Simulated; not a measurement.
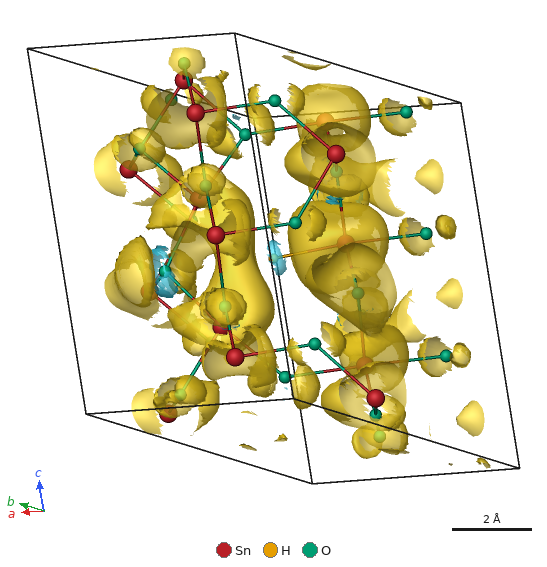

Figure 1: H on an oxygen site in SnO2 (36-site supercell, charge −1 at the neutral defect's positions). Change of density from the neutral defect, for each electron added, positive where density is gained: yellow surfaces at +0.004 and cyan ones at −0.004 1/Å³, in the supercell (defect at the centre) seen at an oblique angle (the regions close to the nuclei are left out). Cores are masked to 0.9 Å (Sn), 0.4 Å (H) and 0.6 Å (O).

Host space group I4/m; k mesh 2×2×1, Gaussian smearing of 0.05 eV; spin-polarised; the charge is compensated by a uniform background, with no correction for the cell's size. The host cell comes from a database of computed structures, not from a measurement. Periodic copies of the defect are only 7.8 Å apart, so its states may overlap. The defect started at one place with small seeded moments; other sites and spin states weren't tried.

Computed with an electronic-structure code, DFT PBE, scalar-relativistic, plane waves, PAW.

In a PAW calculation such maps are meaningful between the atoms, not at the nuclei.

> Where does the charge come from or go?

The map is the change of the whole density, so it holds the host's screening as well as the carrier: about 10 % of it stands above the even share that like atoms far from the site hold, and about 15 % lies on the four atoms within 2.5 Å of the site, out of 36. Shares are sums over atomic cells sized by the Bader volumes. Neither charge state keeps a moment in this calculation; in the one with an odd electron count both spins share partly filled bands, which isn't shown to be the ground state. The neutral cell has no gap at its Fermi level: its highest electrons sit in a partly filled band, so moments needn't be whole; PBE's narrow gaps, its spreading of carriers and the small cell can add to this.

Time and hardware: 4 timed runs behind this (inputs of 36 atoms) needed 16 s to 4.5 min of wall time each, on 4 threads of Arm Neoverse N1. Launch command: `dft run input.yaml --threads 4 --pin off --max-ram 10240MiB --backend cpu --events-out ev --progress --plain --runs-dir out`. The machines were shared with other jobs. The program was a development build.
